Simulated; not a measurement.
Input file:

```
crystal:
  lattice:
    - [2.67050804, 1.54181854, 5.05789406]
    - [-2.67050804, 1.54181854, 5.05789406]
    - [0.0, -3.08363708, 5.05789406]
  atoms:
    - { symbol: Ca, position: [0.363321, 0.363321, 0.363321] }
    - { symbol: Ca, position: [0.636679, 0.636679, 0.636679] }
    - { symbol: Ti, position: [0.149207, 0.149207, 0.149207] }
    - { symbol: Ti, position: [0.850793, 0.850793, 0.850793] }
    - { symbol: O, position: [0.026632, 0.434762, 0.813799] }
    - { symbol: O, position: [0.434762, 0.813799, 0.026632] }
    - { symbol: O, position: [0.186201, 0.973368, 0.565238] }
    - { symbol: O, position: [0.813799, 0.026632, 0.434762] }
    - { symbol: O, position: [0.565238, 0.186201, 0.973368] }
    - { symbol: O, position: [0.973368, 0.565238, 0.186201] }
basis:
  ecutwfc: 510.0
kpoints:
  mp_grid:
    grid: [4, 4, 4]
    shift: [0.0, 0.0, 0.0]
  band_path:
    path:
      - [-0.22862, 0.22862, -0.5]
      - [0.0, 0.0, -0.5]
      - [0.0, 0.0, 0.0]
      - [0.0, 0.36431, -0.36431]
    npoints: 6
hamiltonian:
  xc: pbesol
scf:
  n_extra_bands: 8
  occupations:
    method: fixed
output:
  write_density: true
  write_potential: true
  volumetric_format: npy
  elf: true
  dos:
    de: 0.2
    nscf_kmesh:
      kspacing: 0.24
  eigenvalues: true
```

Run with:

```sh
python bands.py
```

Below, planes, directions and counts refer to the conventional cell (a = 5.34 Å, b = 5.34 Å, c = 15.17 Å, α = 90.00°, β = 90.00°, γ = 120.00°).

Space group R-3; a cell that goes back to a database of computed crystals (as listed there, or changed since), not necessarily the ambient phase; computed without spin polarisation.

Computed with DFT PBEsol, plane waves, PAW.

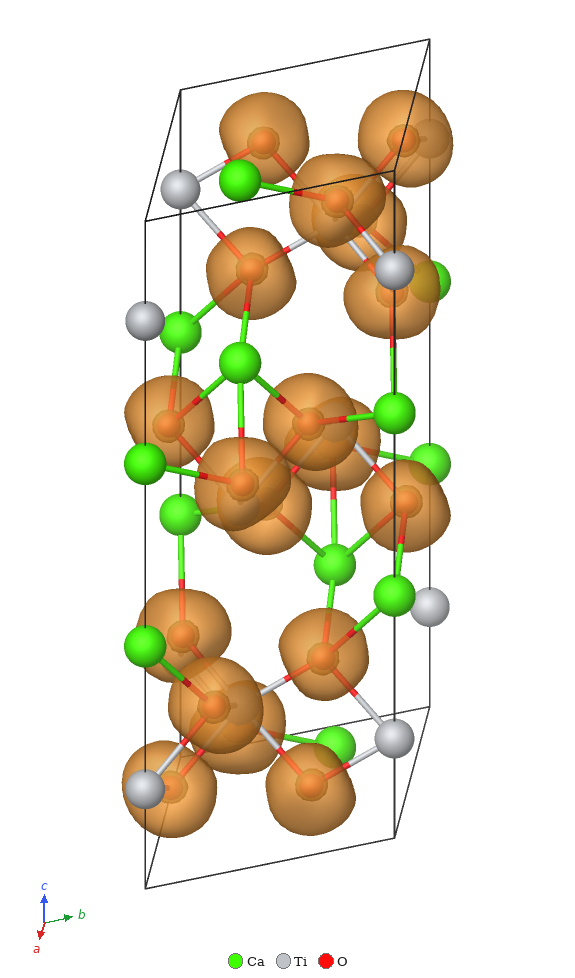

CaTiO₃. Isosurface of the ELF at 0.65 (orange), seen at an oblique angle. Core shells and regions of very low density are left out. Sticks mark near contacts.

Core electrons are frozen (PAW), and the valence fields are smoothed inside the atomic spheres.

Q: Where are the electrons localised?

A: At this value the surface marks out 18 regions wrapped around O (the valence shell of each), counted in one cell of 30 atoms. Any copies at cell faces, edges or corners count once. Profiles from the grid: Ti–O (1.90 Å): the ELF peaks at about 0.80 in the valence shell of O, 0.6 Å from its nucleus, and is about 0.25 at the midpoint; no shared electron pair shows on this line. Ca–O (2.30 Å): the ELF peaks at about 0.85 in the valence shell of O, 0.6 Å from its nucleus, and drops to about 0.10 between the two atoms: an ionic contact with no shared pair.

Time and hardware: the run behind this (10 atoms in its input) took 17 s of wall time on one thread of Arm Neoverse V1. The host was shared, so the time is rough. The program was a development build.
